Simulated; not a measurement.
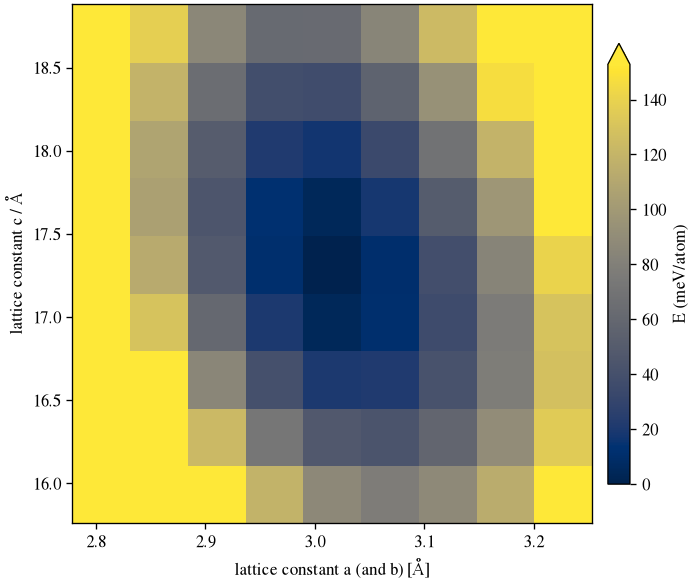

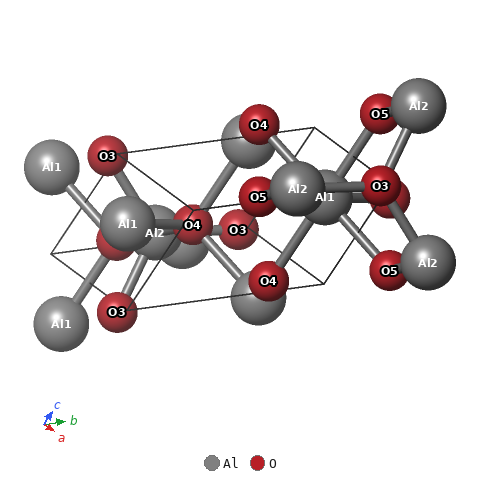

Energy landscape of Al2O3 (R3m, No. 160; 5 atoms in the cell). The energy is mapped over the lattice constants a and c of the conventional cell. Coordinates scanned: (1) lattice constant a (and b); (2) lattice constant c. Nothing is relaxed (fractional coordinates fixed). The scan uses a 9 × 9 grid. Energies: meV/atom, counted from the lowest grid point. The calculation used an electronic-structure code, DFT PBEsol, scalar-relativistic, plane waves, PAW. Settings: cutoff 520 eV, k-mesh 9×9×9, gaussian smearing 0.05 eV, no spin polarisation.

Drawn: one coloured cell a grid point, one colour for all values above the top of the scale. The second picture is the structure at the lowest point

Q: What does the map say about the system?

A: The lowest grid point is at lattice constant a (and b) = 3.016 Å, lattice constant c = 17.321 Å. No other kind of well shows on this grid. The highest grid point, lattice constant a (and b) = 2.805 Å, lattice constant c = 15.935 Å, lies 383 meV/atom above the lowest. Round the minimum the valley is somewhat tilted: raising lattice constant a (and b) shifts the best value of lattice constant c downwards (coupling k₁₂/√(k₁₁k₂₂) about 0.3). The gap on the k-mesh is 4.1 eV at the lowest point and runs from 2.4 to 6.1 eV over the map.

Time for the 81 points that were run: 5.6 min on 1 thread of Intel(R) Xeon(R) 6975P-C (Granite Rapids), on a shared host.

PAW datasets: the set soft_1.
